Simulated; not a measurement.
## Run report: NiO, single-point calculation (part 3 of 3)

Continued. System: NiO (Fm-3m, 4 atoms in the cell). Method: DFT PBEsol+U, non-collinear, scalar-relativistic, plane waves, PAW, Ueff = 1 eV on Ni atom 1 d; Ueff = 1 eV on Ni atom 3 d; cutoff 420 eV, 8×8×8 k-mesh, Gaussian smearing of 0.05 eV, non-collinear spins. The structure derives from an entry of the Crystallography Open Database. It belongs to a series of runs on one base structure; here: canted directions held.

Geometry of the input (Å; fractional positions):
```
0.0000  2.0913  2.0913
4.1826  2.0913  2.0913
4.1826  4.1826  0.0000
Ni 0.0000  0.0000  0.0000
O  0.5000  0.5000  0.0000
Ni -0.0000  0.0000  0.5000
O  0.5000  0.5000  0.5000
```

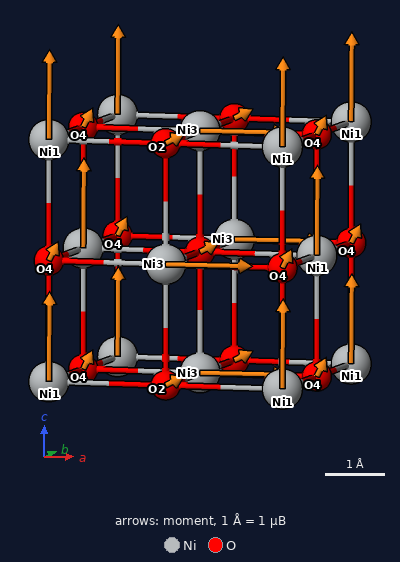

**Figure 1.** Magnetic moments of the sites as orange arrows (ball-and-stick view of the cell 2 times as large as that of the calculation, set on its symmetry axes, seen slightly off an axis; atoms are numbered from 1 in the order of the input); small moments hardly show. Site moments: Ni1, Ni3 (1.58 μB); O2, O4 (0.40 μB). They are counted near the atoms and needn't add up to the moment of the cell.

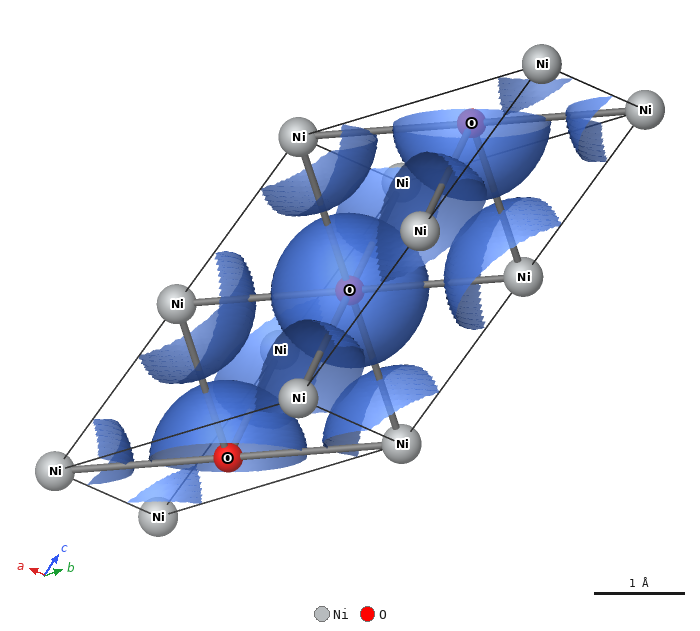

**Figure 2.** Isosurface of the valence charge density (pseudo) at 0.6 e/Å³ (blue), seen at an oblique angle. Sticks mark near contacts. The outline is the calculation cell. At this value the density breaks into separate islands; it holds about 85 % of the electrons treated as valence (semicore included). It is pinched off along the Ni–O (2.09 Å) contacts. On the grid the lowest density along these lines, outside the cores, is 0.44 e/Å³ (Ni–O, 2.09 Å). The plotted fields are those of the smooth pseudo-waves, so they aren't physical inside the PAW spheres.

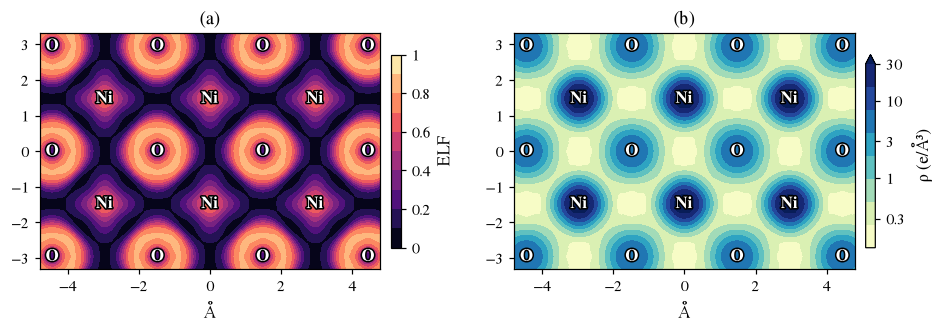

**Figure 3.** (a) ELF; (b) valence electron density on the (011) plane of the calculation cell. The plane passes through O and Ni nuclei. Ni–O (2.09 Å): ρ is about 0.45 e/Å³ halfway; the ELF is about 0.15 at the midpoint; a polar contact without a shared pair, in a metal. Away from the nuclei the density in this plane falls to 0.13 e/Å³ at its lowest. The strong features right at Ni lie inside the PAW spheres (semicore, d or f shells) and say nothing about bonding.

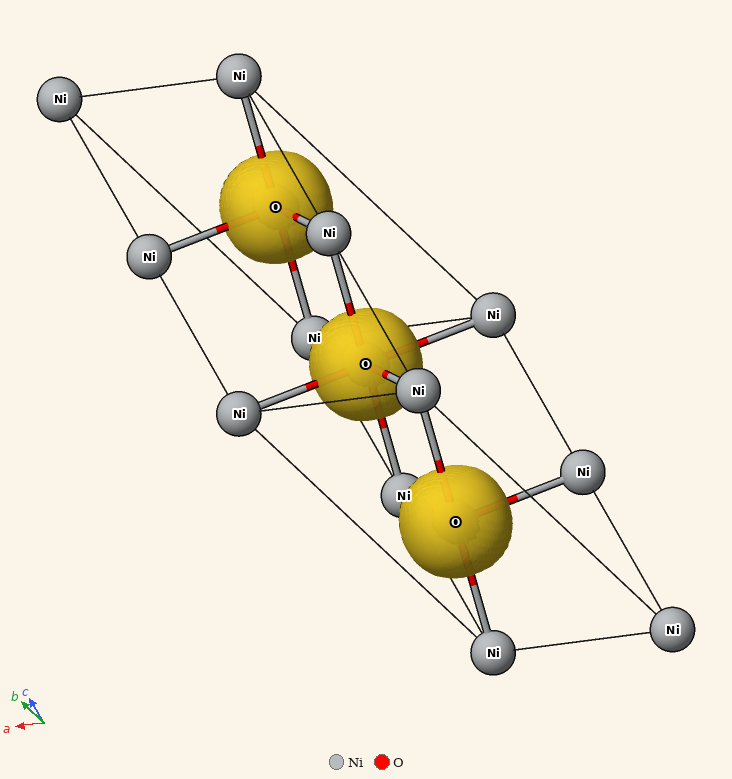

**Figure 4.** Isosurface of the electron localisation function at 0.65 (yellow), seen at an oblique angle. Core shells and regions of very low density are left out. Sticks mark near contacts. The outline is the calculation cell. Values along some short contacts: Ni–O (2.09 Å): the ELF is about 0.15 at the midpoint; no shared pair; the contact is polar.

Cost: the run behind this (4 atoms in its input) took 4.3 min of wall time on 2 threads of Arm Neoverse N1, with a peak memory of 0.8 GiB. The command was `dft run input.yaml --threads 2 --pin off --max-ram 3072MiB --backend cpu --events-out ev --progress --plain --runs-dir out`. The host was shared, so the time is rough. The program was a development build.
